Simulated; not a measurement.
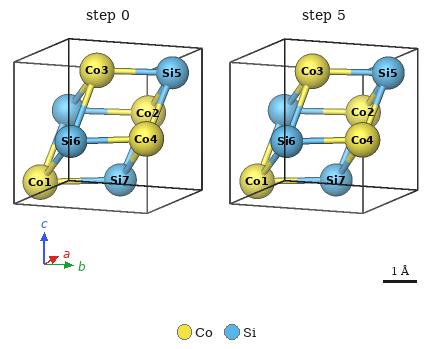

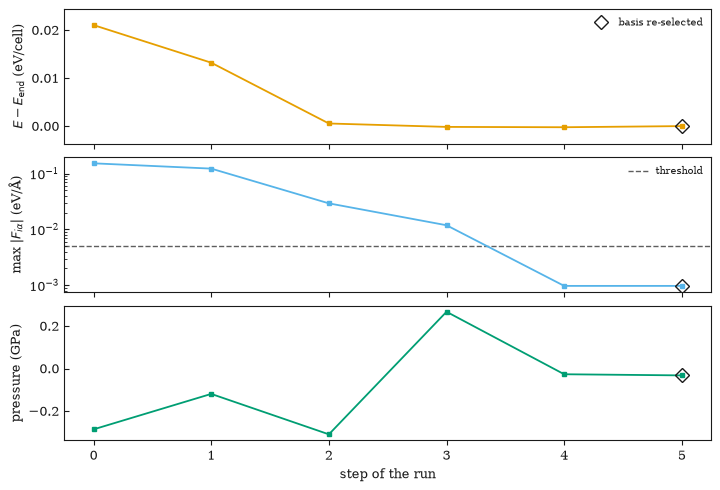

First and last geometry of a relaxation of crystalline CoSi (set up in P2_13), with the history of the run. The picture is a ball-and-stick view of the cell of the calculation, seen from a free direction.

Level of theory: DFT PBE, scalar-relativistic, plane waves, PAW. Set-up: plane-wave cutoff 420 eV; k-point mesh 8 × 8 × 8; occupations gaussian; smearing width 0.1 eV; no spin polarisation; cell and atoms relaxed; force threshold 0.005 eV/Å; at most 80 steps.

### What do the curves and the structures tell?

It converged. The largest moves relative to the cell, 0.039 Å, are those of Co atoms. Largest moves by element: Co 0.039 Å, Si 0.001 Å. Cell: a = b = c 4.438 → 4.431 Å (−0.2 %). Volume −0.5 %. Near-neighbour distances that change, for instance: Co–Si 2.466 → 2.432 Å, Co–Si 2.283 → 2.317 Å, Co–Si 2.326 → 2.335 Å. The space group stays P2_13 (No. 198). After 4 accepted moves (5 points after the start) the energy has fallen by 21.0 meV per cell of the calculation. The largest force component goes from 0.15 to 0.00097 eV/Å. The pressure goes from −0.29 to −0.03 GPa. At 1 point the geometry stayed and the basis and grid were re-selected for the new cell (energy shift of 0.2 meV per cell of the calculation at most each time).

```tsv
step	E − E(0), meV/atom	largest force component, eV/Å	pressure, GPa	volume, Å³/atom	note
0	0.00	0.1522	-0.29	10.926	
1	-0.98	0.1224	-0.12	10.909	
2	-2.56	0.0292	-0.31	10.882	
3	-2.65	0.0119	0.27	10.860	
4	-2.66	0.0010	-0.03	10.874	
5	-2.63	0.0010	-0.03	10.874	same geometry, new basis
```

Limits of the set-up: an element that often carries a moment was run without spin polarisation.

Timing: a run of the PBE cell relaxation behind this (8 atoms in its input) took 45 s of wall time on 2 threads of Intel Xeon Platinum 8375C (Ice Lake), with a peak memory of 0.52 GiB. Command: `dft run input.yaml --threads 2 --pin off --max-ram 5120MiB --backend cpu --events-out ev --progress --plain --runs-dir out`. The host was shared, so the time is rough. The program was a development build.
